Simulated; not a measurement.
Si₁₆F (charge −1): geometry relaxation (part 1 of 2)

System: Si₁₆F (defect cell, 17 atoms in the cell, total charge −1).
Method: DFT PBE, scalar-relativistic, plane waves, PAW, no spin polarisation.

The structure derives from a Materials Project entry. It belongs to a series of runs on one base structure; here: F interstitial, charge -1, atoms relaxed at the host's cell. Figures and captions count atoms from 1; the log counts them from 0 in places.

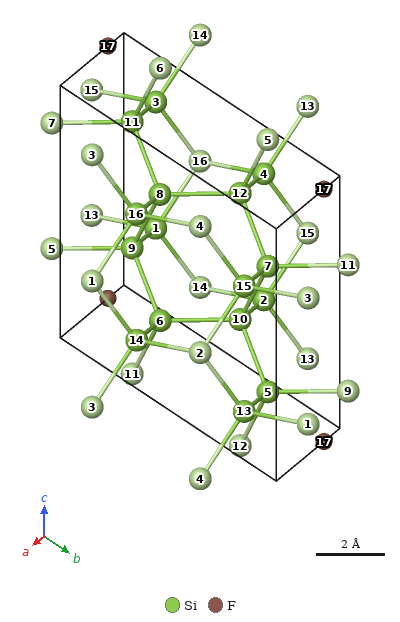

The starting structure (ball-and-stick view of the cell of the calculation, seen slightly off an axis; neighbours outside the cell are drawn fainter; atoms are numbered from 1 in the order of the input). An atom can appear more than once, as a periodic image.

## Input
```yaml
crystal:
  lattice:
    - [0.0, 0.0, 6.3650226989]
    - [-3.8512806406, 6.6706137436, 0.0]
    - [-3.8512806405, -6.6706137437, 0.0]
  atoms:
    - { symbol: Si, position: [0.0643597577, 0.166563216, 0.3331264319] }
    - { symbol: Si, position: [0.0635813262, 0.6666666667, 0.3333333333] }
    - { symbol: Si, position: [0.0643597577, 0.166563216, 0.833436784] }
    - { symbol: Si, position: [0.0643597577, 0.6668735681, 0.833436784] }
    - { symbol: Si, position: [0.5641772009, 0.8325084018, 0.1674915982] }
    - { symbol: Si, position: [0.5641772009, 0.3349831963, 0.1674915982] }
    - { symbol: Si, position: [0.5641772009, 0.8325084018, 0.6650168037] }
    - { symbol: Si, position: [0.5657232624, 0.3333333333, 0.6666666667] }
    - { symbol: Si, position: [0.4356402423, 0.166563216, 0.3331264319] }
    - { symbol: Si, position: [0.4364186738, 0.6666666667, 0.3333333333] }
    - { symbol: Si, position: [0.4356402423, 0.166563216, 0.833436784] }
    - { symbol: Si, position: [0.4356402423, 0.6668735681, 0.833436784] }
    - { symbol: Si, position: [0.9358227991, 0.8325084018, 0.1674915982] }
    - { symbol: Si, position: [0.9358227991, 0.3349831963, 0.1674915982] }
    - { symbol: Si, position: [0.9358227991, 0.8325084018, 0.6650168037] }
    - { symbol: Si, position: [0.9342767376, 0.3333333333, 0.6666666667] }
    - { symbol: F, position: [0.25, 0.0, 0.0] }
  host:
    lattice:
      - [3.8512806406, 0.0, 0.0]
      - [-1.9256403203, 3.3353068718, 0.0]
      - [0.0, 0.0, 6.3650226989]
    atoms:
      - { symbol: Si, position: [0.3333333333, 0.6666666667, 0.0629309398] }
      - { symbol: Si, position: [0.6666666667, 0.3333333333, 0.5629309398] }
      - { symbol: Si, position: [0.3333333333, 0.6666666667, 0.4370690602] }
      - { symbol: Si, position: [0.6666666667, 0.3333333333, 0.9370690602] }
total_charge: -1
basis:
  ecutwfc: 420
  xc_grid: 2
kpoints:
  mp_grid: { grid: [5, 4, 4], shift: [0.0, 0.0, 0.0] }
hamiltonian:
  xc: pbe
scf:
  occupations: { method: gaussian, width: 0.02 }
output:
  forces: true
  stress: false
  eigenvalues: true
  charged_corrections:
    defect_position: [0.25, 0.0, 0.0]
    epsilon: [[12.6179, 0.0, 0.0], [0.0, 12.6179, 0.0], [0.0, 0.0, 13.7067]]
  write_density: true
  write_potential: true
  elf: true
  volumetric_format: npy
relax:
  adjacent_minimum: "off"
  f_tol: 0.025
  max_steps: 45
```

Command:
```bash
dft run input.yaml --threads 4 --pin off --max-ram 10240MiB --backend cpu --events-out ev --progress --plain --runs-dir out
```

## What the program printed
```
Engine: dft, x86_64-unknown-linux-gnu
Pseudopotentials: kind: paw
Pseudopotential: Si, paw, valence charge 4, recommended cutoff 420 eV (normal), Si.paw
Pseudopotential: F, paw, valence charge 7, recommended cutoff 420 eV (normal), F.paw
Functional definition: PBE
  parameter kappa = 0.804
  parameter beta = 0.06672455060314922
  exchange = pbe_x(kappa = kappa, mu = beta*pi^2/3)
  correlation = pbe_c(beta = beta)
Crystal: 17 atoms, lattice volume = 327.040 Å³
Basis set: ecut = 420 eV, 6375 PW (Γ), exchange–correlation on 90×108×108 points (8 copies of the dense FFT grid, shifted against one another)
Bands: 53, of which v1, the nominal top of the filled ones, is band 36 counted from 1 (35 counted from 0)
Symmetry: 12 space group operations
Space group: P-6m2 (ITA 187), of the structure as read, at distance tolerance 6.9e-5 Å
k-points: 12 of 80 (time reversal used)
Non-local potential: Si, projectors of the file, l = 0: 2, l = 1: 2, l = 2: 2
Non-local potential: F, projectors of the file, l = 0: 2, l = 1: 2, l = 2: 1
PAW form: soft (Blöchl's): semilocal exchange-correlation on the pseudo side does not see the compensation charge
PAW one-centre angular grid: Si, 110 points (default); XC on 64 Gauss nodes
PAW one-centre angular grid: F, 110 points (default); XC on 64 Gauss nodes
Initial density: superposition of atomic densities (neutral atoms scaled as one to the charged cell's electrons: chi_scale 0, normalization atom), corrected by the library's trained network
Initial wavefunctions: pseudopotential atomic-orbital guess
Functional: x = pbe(κ = 0.804, μ = 0.2195149727645171), c = pbe(β = 0.06672455060314922)
SCF iter   1: F=—  HF=-10974.243265 eV  |F-HF|=—  |Δ(HF+E_count)|=         —  Δρ=2.28e-2  dr2=1.81e0  ethr=1.77e-3  ⟨swp⟩=6.8  Hψ=2991  notcnv=0  defer=25
preconditioner: auto → Resta (q_TF=auto, 2.120 Å⁻¹)  ε∞=5.9  [insulator: Δε(μ)=0.350 eV  Ē_g=7.774 eV  σ=0.020 eV  W_gap=1.00  n_scr=46 (ndim 8)  ℏωp=17.2 eV  f_vac=0.000  D(μ)=0.00/eV (n_scr^D=0)  ε∞_Penn≈5.9]
SCF iter   2: F=—  HF=-10973.939546 eV  |F-HF|=—  |Δ(HF+E_count)|=   3.04e-1  Δρ=4.33e-3  dr2=1.70e-1  ethr=1.77e-3  ⟨swp⟩=2.0  Hψ=1216  notcnv=0  defer=82
SCF iter   3: F=—  HF=-10973.904675 eV  |F-HF|=—  |Δ(HF+E_count)|=   3.49e-2  Δρ=1.59e-3  dr2=2.33e-2  ethr=2.36e-4  ⟨swp⟩=2.1  Hψ=777  notcnv=0  defer=118
SCF iter   4: F=—  HF=-10973.897456 eV  |F-HF|=—  |Δ(HF+E_count)|=   7.22e-3  Δρ=4.00e-4  dr2=4.33e-4  ethr=3.24e-5  ⟨swp⟩=2.5  Hψ=1026  notcnv=0  defer=130
SCF iter   5: F=—  HF=-10973.897484 eV  |F-HF|=—  |Δ(HF+E_count)|=   2.81e-5  Δρ=6.85e-5  dr2=1.84e-5  ethr=6.01e-7  ⟨swp⟩=2.1  Hψ=919  notcnv=0  defer=130
SCF iter   6: F=-10973.897497 eV  HF=-10973.897496 eV  |F-HF|=1.08e-6  |Δ(HF+E_count)|=   1.21e-5  Δρ=1.31e-5  dr2=1.03e-6  ethr=2.17e-8  ⟨swp⟩=19.4  Hψ=5839  notcnv=0
SCF 1 converged in 6 iterations: F = -10973.897497 eV  dr2 = 1.03e-6
  greatest PAW one-centre occupation: 0.935 electrons in one spin orbital (limit 2), on the F atom at site 16 (counted from 0), in its partial waves of l = 0
relax step   1: F+E_penalty+E_count = -10973.89749703 eV  Δ(F+E_penalty+E_count) = +0.000e0 eV  max|allowed force component| = 2.312e-1 eV/Å  Δτ_max = 0.0000 Å  (6 SCF iters, dr2 threshold 1.56e-5 eV, accepted)
Initial density: handed on by an earlier stage of this run
Initial wavefunctions: those handed on with the density
iter 1 solved again at ethr=1.58e-6 eV; its pass at ethr=3.10e-3 eV (dr2=1.14e-3 eV) is discarded
SCF iter   1: F=—  HF=-10973.907680 eV  |F-HF|=—  |Δ(HF+E_count)|=         —  Δρ=6.18e-4  dr2=1.26e-3  ethr=1.58e-6  ⟨swp⟩=2.8  Hψ=1989  notcnv=0  defer=130
preconditioner: auto → Resta (q_TF=auto, 2.120 Å⁻¹)  ε∞=5.8  [insulator: Δε(μ)=0.378 eV  Ē_g=7.880 eV  σ=0.020 eV  W_gap=1.00  n_scr=46 (ndim 8)  ℏωp=17.2 eV  f_vac=0.000  D(μ)=0.00/eV (n_scr^D=0)  ε∞_Penn≈5.8]
SCF iter   2: F=—  HF=-10973.907516 eV  |F-HF|=—  |Δ(HF+E_count)|=   1.63e-4  Δρ=3.80e-4  dr2=3.26e-4  ethr=1.58e-6  ⟨swp⟩=2.0  Hψ=919  notcnv=0  defer=130
SCF iter   3: F=—  HF=-10973.907504 eV  |F-HF|=—  |Δ(HF+E_count)|=   1.29e-5  Δρ=2.32e-4  dr2=1.53e-4  ethr=4.53e-7  ⟨swp⟩=2.0  Hψ=911  notcnv=0  defer=130
SCF iter   4: F=—  HF=-10973.907478 eV  |F-HF|=—  |Δ(HF+E_count)|=   2.59e-5  Δρ=2.87e-5  dr2=3.52e-6  ethr=2.12e-7  ⟨swp⟩=2.0  Hψ=916  notcnv=0  defer=130
SCF iter   5: F=-10973.907479 eV  HF=-10973.907478 eV  |F-HF|=1.47e-7  |Δ(HF+E_count)|=   7.84e-7  Δρ=7.63e-6  dr2=2.35e-7  ethr=4.64e-9  ⟨swp⟩=16.6  Hψ=5030  notcnv=0
SCF 2 converged in 5 iterations: F = -10973.907479 eV  dr2 = 2.35e-7
relax step   2: F+E_penalty+E_count = -10973.90747864 eV  Δ(F+E_penalty+E_count) = -9.982e-3 eV  max|allowed force component| = 4.505e-2 eV/Å  Δτ_max = 0.0078 Å  (5 SCF iters, dr2 threshold 3.34e-6 eV, accepted)
SCF iter   1: F=—  HF=-10973.907939 eV  |F-HF|=—  |Δ(HF+E_count)|=         —  Δρ=1.19e-4  dr2=4.27e-5  ethr=7.67e-7  ⟨swp⟩=2.2  Hψ=1354  notcnv=0  defer=130
preconditioner: auto → Resta (q_TF=auto, 2.120 Å⁻¹)  ε∞=5.8  [insulator: Δε(μ)=0.382 eV  Ē_g=7.877 eV  σ=0.020 eV  W_gap=1.00  n_scr=46 (ndim 8)  ℏωp=17.2 eV  f_vac=0.000  D(μ)=0.00/eV (n_scr^D=0)  ε∞_Penn≈5.8]
SCF iter   2: F=—  HF=-10973.907896 eV  |F-HF|=—  |Δ(HF+E_count)|=   4.28e-5  Δρ=7.21e-5  dr2=1.17e-5  ethr=5.93e-8  ⟨swp⟩=2.1  Hψ=928  notcnv=0  defer=130
SCF iter   3: F=—  HF=-10973.907897 eV  |F-HF|=—  |Δ(HF+E_count)|=   3.77e-7  Δρ=4.84e-5  dr2=6.12e-6  ethr=1.62e-8  ⟨swp⟩=2.0  Hψ=918  notcnv=0  defer=130
SCF iter   4: F=—  HF=-10973.907896 eV  |F-HF|=—  |Δ(HF+E_count)|=   9.86e-7  Δρ=5.59e-6  dr2=1.33e-7  ethr=8.50e-9  ⟨swp⟩=2.0  Hψ=918  notcnv=0  defer=130
SCF iter   5: F=-10973.907896 eV  HF=-10973.907896 eV  |F-HF|=7.27e-9  |Δ(HF+E_count)|=   4.51e-8  Δρ=1.51e-6  dr2=1.01e-8  ethr=1.39e-10  ⟨swp⟩=13.4  Hψ=4192  notcnv=0
SCF 3 converged in 5 iterations: F = -10973.907896 eV  dr2 = 1.01e-8
relax step   3: F+E_penalty+E_count = -10973.90789577 eV  Δ(F+E_penalty+E_count) = -4.171e-4 eV  max|allowed force component| = 1.138e-3 eV/Å  Δτ_max = 0.0015 Å  (5 SCF iters, accepted)
```

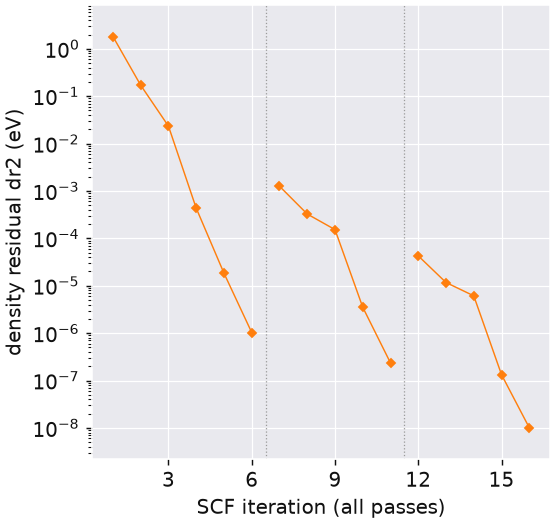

Convergence of the self-consistent field: density residual dr2 against the SCF iteration. The dotted lines part the SCF passes of the relaxation: geometry steps, rejected trials and re-solves on a re-selected basis. The passes take 6, 5 and 5 iterations.

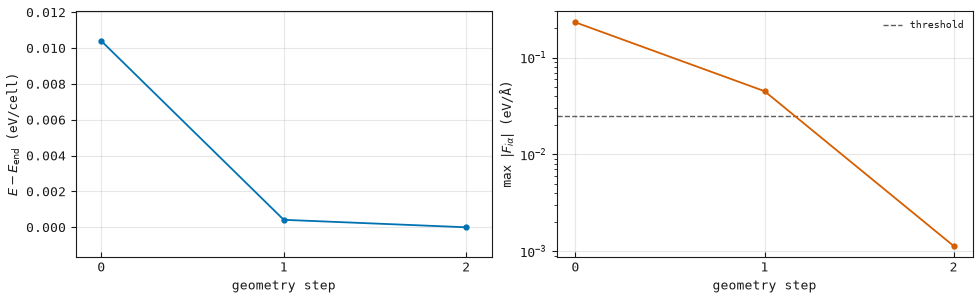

Progress of the relaxation, step by step (the first geometry is step 0 here and step 1 in the log). The energy falls by 10.4 meV per cell of the calculation in 2 geometry steps. The largest force component goes from 0.23 to 0.0011 eV/Å. The largest moves, 0.009 Å, are those of 12 atoms (Si1, Si3, Si4, Si5 and others). F stays in place. The cell doesn't change. Among the contacts that change: Si8–Si16 2.346 → 2.359 Å, Si2–Si10 2.373 → 2.385 Å, Si1–Si16 2.374 → 2.363 Å, Si1–Si9 2.363 → 2.373 Å. (Atoms are counted from 1 in the order of the input.)

```
SCF converged after 5 iterations
Free energy (F): -10973.907896 eV
Harris-Foulkes:  -10973.907896 eV  (|F-HF|=7.27e-9)
Internal energy: -10973.907896 eV  (E = F + TS)
E sigma→0 (E₀):  -10973.907896 eV
Fermi energy:    6.672447 eV
--- Per-component energies (eV) ---
  E_band       = 59.355263
  E_kinetic    = 863.099232
  E_local      = -1343.077392  (includes V_loc(G=0)·N_el)
  E_nonlocal   = 491.383832
  E_hartree    = 507.715055
  E_xc         = -971.862391
  E_vxc        = -861.972780  (∫ρ·V_xc dr)
  E_paw        = -8405.017386  (= ΣΔE_a)
  E_vpaw       = -105.510515  (= ΣTr[D̂ρ^β])
  E_aug_tail   = 0.002147  (compensation charges beyond the density's cutoff)
  E_ewald      = -2116.150992
  E_smearing   = -0.000000  (= −TS)
  E_closure    = 0.000000  (closes the sum)
  E_deformation_potential = -12.587388  (in the stress; not in F)
  Σ components = -10973.907896   (vs F -10973.907896, Δ=0.00e0)
--- Forces (eV/Å), atoms counted from 1 ---
  atom   1  Si    -0.00089004    -0.00051386     0.00113829
  atom   2  Si     0.00000000    -0.00000000     0.00081620
  atom   3  Si    -0.00000000     0.00102773     0.00113829
  atom   4  Si     0.00089004    -0.00051386     0.00113829
  atom   5  Si    -0.00000000     0.00080118     0.00065232
  atom   6  Si     0.00069384    -0.00040059     0.00065232
  atom   7  Si    -0.00069384    -0.00040059     0.00065232
  atom   8  Si    -0.00000000     0.00000000     0.00025281
  atom   9  Si    -0.00089004    -0.00051386    -0.00113829
  atom  10  Si     0.00000000    -0.00000000    -0.00081620
  atom  11  Si    -0.00000000     0.00102773    -0.00113829
  atom  12  Si     0.00089004    -0.00051386    -0.00113829
  atom  13  Si    -0.00000000     0.00080118    -0.00065232
  atom  14  Si     0.00069384    -0.00040059    -0.00065232
  atom  15  Si    -0.00069384    -0.00040059    -0.00065232
  atom  16  Si    -0.00000000     0.00000000    -0.00025281
  atom  17  F      0.00000000    -0.00000000    -0.00000000
  max |Σ_I F_I| component: 3.18e-17 eV/Å
--- Charged-cell corrections in eV (Makov–Payne, q = -1.000 e, ε = [12.618, 12.618, 13.707]) ---
  F (periodic)     = -10973.907896  (uncorrected; the corrections below are reported, never added to it)
  E_corr1          = +0.228589  (monopole, q²α_M/2ε̄L, of the cell on which ε is isotropic)
  F Makov-Payne    = -10973.679307  (F + E_corr1; no measured alignment; for a localised charge, not one spread in a band: unchecked)
  no potential alignment in this run, which stands beside a crystal: run the host's input off dft write-host-input, and read the two finished runs by dft place-levels (neither reads a slab, a wire or a sheet, whose cell leaves a vacuum)
--- Band table (eV; the first three rows and the last of 12) ---
```

A run of the PBE relaxation behind this (17 atoms in its input) needed 9.2 s (wall time) on 4 threads of Intel Xeon Platinum 8581C (Emerald Rapids), with a peak memory of 0.83 GiB. The machine was shared, so the time is rough. The program was a development build.
